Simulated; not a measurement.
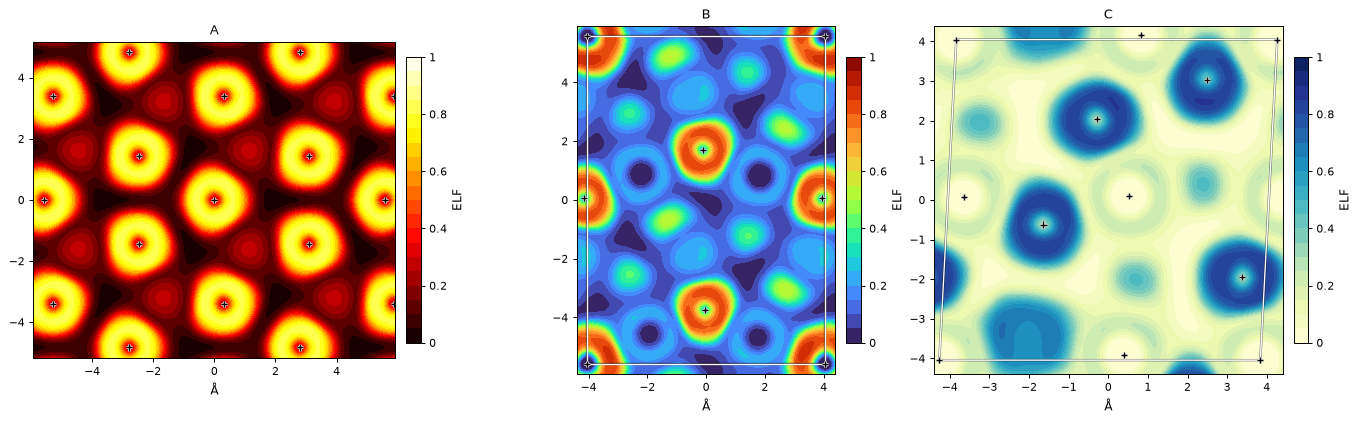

The electron localisation function of 3 systems, each on a plane through atoms (crosses mark nuclei in the plane).

Theory: DFT PBE, scalar-relativistic, plane waves, PAW.

System 1: In16SO23 (cell with a defect), the (110) plane of the calculation cell. 

System 2: In2O3, the (111) plane of the calculation cell. Space group R-3c; a cell that goes back to a database of computed crystals (as listed there, or changed since), not necessarily the ambient phase.

```
In O
1.0
    -5.57524   -3.21886    4.91903
     5.57524   -3.21886    4.91903
     0.00000    6.43773    4.91903
In O
16 24
Direct
  0.64280 0.64280 0.64280
  0.14280 0.14280 0.64280
  0.14280 0.64280 0.14280
  0.64280 0.14280 0.14280
  0.85720 0.85720 0.85720
  0.35720 0.35720 0.85720
  0.35720 0.85720 0.35720
  0.85720 0.35720 0.35720
  0.35720 0.35720 0.35720
  0.85720 0.85720 0.35720
  0.85720 0.35720 0.85720
  0.35720 0.85720 0.85720
  0.14280 0.14280 0.14280
  0.64280 0.64280 0.14280
  0.64280 0.14280 0.64280
  0.14280 0.64280 0.64280
  0.60172 0.25000 0.39828
  0.10172 0.75000 0.39828
  0.10172 0.25000 0.89828
  0.60172 0.75000 0.89828
  0.25000 0.39828 0.60172
  0.75000 0.89828 0.60172
  0.75000 0.39828 0.10172
  0.25000 0.89828 0.10172
  0.39828 0.60172 0.25000
  0.89828 0.10172 0.25000
  0.89828 0.60172 0.75000
  0.39828 0.10172 0.75000
  0.39828 0.75000 0.60172
  0.89828 0.25000 0.60172
  0.89828 0.75000 0.10172
  0.39828 0.25000 0.10172
  0.60172 0.39828 0.75000
  0.10172 0.89828 0.75000
  0.10172 0.39828 0.25000
  0.60172 0.89828 0.25000
  0.75000 0.60172 0.39828
  0.25000 0.10172 0.39828
  0.25000 0.60172 0.89828
  0.75000 0.10172 0.89828
```

System 3: In16TeO23 (cell with a defect), the (010) plane of the calculation cell. 

```
In Te O
1.0
    -5.57524   -3.21886    4.91903
     5.57524   -3.21886    4.91903
     0.00000    6.43773    4.91903
In Te O
16 1 23
Direct
  0.64530 0.63567 0.64213
  0.14457 0.13891 0.64623
  0.14130 0.66204 0.13159
  0.63793 0.13524 0.12240
  0.86841 0.83796 0.85870
  0.35377 0.36109 0.85543
  0.35787 0.86433 0.35470
  0.87760 0.36476 0.36207
  0.30320 0.38698 0.34607
  0.85637 0.86250 0.35824
  0.86718 0.36402 0.85996
  0.36186 0.85015 0.85486
  0.14004 0.13598 0.13282
  0.64176 0.63750 0.14363
  0.65393 0.11302 0.69680
  0.14514 0.64985 0.63814
  0.57914 0.25000 0.42086
  0.10330 0.75065 0.39396
  0.10444 0.25000 0.89556
  0.60604 0.74935 0.89670
  0.23305 0.40276 0.60328
  0.76062 0.88639 0.60960
  0.75289 0.39861 0.09772
  0.25447 0.90060 0.09620
  0.39040 0.61361 0.23938
  0.90228 0.10139 0.24711
  0.90380 0.59940 0.74553
  0.39672 0.09724 0.76695
  0.40346 0.75000 0.59654
  0.90560 0.25009 0.61074
  0.89667 0.75000 0.10333
  0.38926 0.24991 0.09440
  0.60475 0.39791 0.76870
  0.10708 0.89504 0.75073
  0.08909 0.41159 0.21959
  0.60175 0.89100 0.24202
  0.75798 0.60900 0.39825
  0.23130 0.10209 0.39525
  0.24927 0.60496 0.89292
  0.78041 0.08841 0.91091
```

Question: Match each panel to its system.

Answer: Panel A is system 2, In2O3: the plane holds O. Panel B is system 1, In16SO23: the plane holds S and O. Panel C is system 3, In16TeO23: the plane holds In and O. In–O (2.06 Å): the ELF peaks at about 0.80 in the valence shell of O, 0.6 Å from its nucleus, and is about 0.20 at the midpoint: no localised pair shows between them.

Wall-clock times with 40 atoms in the input: PBE single point, 3.6 s; PBE relaxation (2 runs), 70 s to 2.2 min each. They ran on 8 threads of Arm Neoverse V1. Launch command: `dft run input.yaml --threads 8 --pin off --max-ram 16384MiB --backend cpu --events-out ev --progress --plain --runs-dir out`. Each time covers all that its run computed. The hosts were shared, so the times are rough. The program was a development build.
